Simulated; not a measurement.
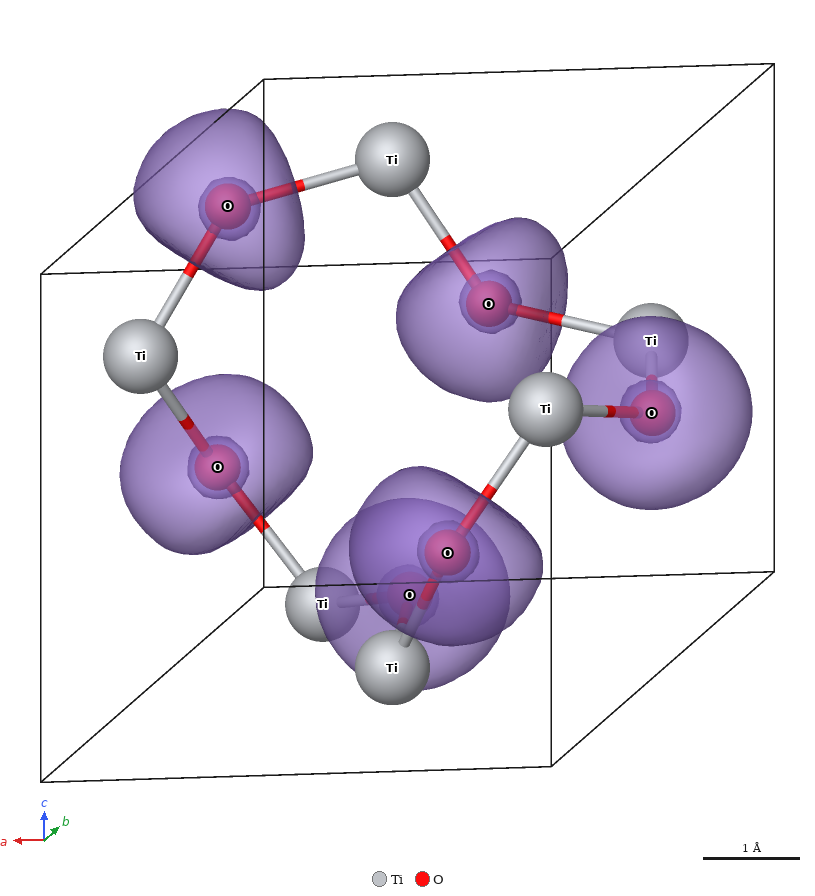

Figure 1: TiO2. Isosurface of the ELF at 0.65 (purple), seen at an oblique angle. Only the valence region is drawn (cores and ρ < 0.01 e/Å³ removed). Sticks mark near contacts.

Space group P3₁21; a cell that goes back to a database of computed crystals (as listed there, or changed since), not necessarily the ambient phase.

Theory: Kohn-Sham DFT of a periodic cell, revPBE with D3(BJ), built-in PAW.

```xyz
9
Lattice="5.3712 0.0000 0.0000 -2.6856 4.6516 0.0000 0.0000 0.0000 5.8855" Properties=species:S:1:pos:R:3 pbc="T T T"
Ti    2.4045    0.0000    1.9618
Ti   -1.2022    2.0823    3.9237
Ti    1.4834    2.5692    0.0000
O     0.7878    4.1507    0.5727
O     3.4733    0.5009    3.3510
O     0.5152    1.8940    4.4964
O     3.2007    2.7576    5.3128
O    -1.3029    3.2584    2.5345
O     1.3826    1.3931    1.3892
```

### Where are the electrons localised?

The ELF exceeds this value in six regions wrapped around O (the valence shell of each), counted in one cell of 9 atoms. Any copies at cell faces, edges or corners count once.

Values along some short contacts:
Ti–O (1.82 Å): the ELF peaks at about 0.80 in the valence shell of O, 0.6 Å from its nucleus, and is about 0.25 at the midpoint; no shared electron pair shows on this line.

Timing: a run of the revPBE+D3(BJ) cell relaxation behind this (9 atoms in its input) took 69 s (wall time) on 4 threads of Arm Neoverse V1, with a peak memory of 0.45 GiB. The command was `dft run input.yaml --threads 4 --pin off --max-ram 11264MiB --backend cpu --events-out ev --progress --plain --runs-dir out`. The host was shared, so the time is rough. The program was a development build.
